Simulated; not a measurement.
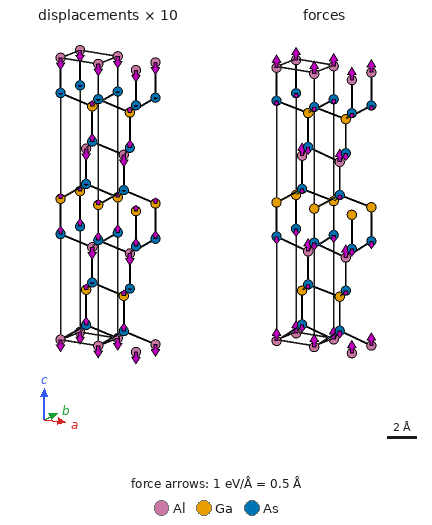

Left: a symmetric starting cell of AlGaAs$_{2}$, with purple arrows for the displacements applied to it (without the part that the change of the cell carries along). Right: the displaced structure with the computed forces. Besides, the cell is strained by −3.1 % along c and −0.1 % across it (volume −3.3 %). Style: ball-and-stick. Shown: the conventional cell (3 times the calculation's cell), repeated 2 × 1 × 1 with one cell outlined, slightly off an axis. Lengths and directions refer to the drawn axes.

All numbers below come from an electronic-structure code, DFT PBEsol, scalar-relativistic, plane waves, PAW. Set-up: plane-wave cutoff 420 eV; k-point mesh 12 × 12 × 12; occupations gaussian; smearing width 0.05 eV; no spin polarisation.

### Where do the forces point?

Atoms are displaced by up to 0.09 Å (root mean square over those that move 0.06 Å) relative to the cell: Al 0.09 Å along −c, Ga 0.04 Å along +c. No relaxation follows. The starting cell wasn't computed here and needn't be at equilibrium, so pressure and forces aren't due to the change alone. Some distances before and after: Al–As 2.454 → 2.305 to 2.494 Å, As–Ga 2.458 → 2.367 to 2.429 Å. The space group stays R3m (No. 160). The pressure is 2.9 GPa (not all of it need come from the change, since the unchanged cell can be under pressure at this level too). The principal stresses (compression positive) are 8.5 GPa along c and none across it. The largest force is 1.9 eV/Å, on the Al atom, along +c. The forces mostly point back along the displacements (cosine −0.83).

Cost: the PBEsol single point behind this (4 atoms in its input) needed 89 s (wall time) on one thread (processor not recorded). The command was `dft run input.yaml --threads 1 --pin off --max-ram 1331MiB --backend cpu --events-out ev --progress --plain --runs-dir out`. The program was a development build.
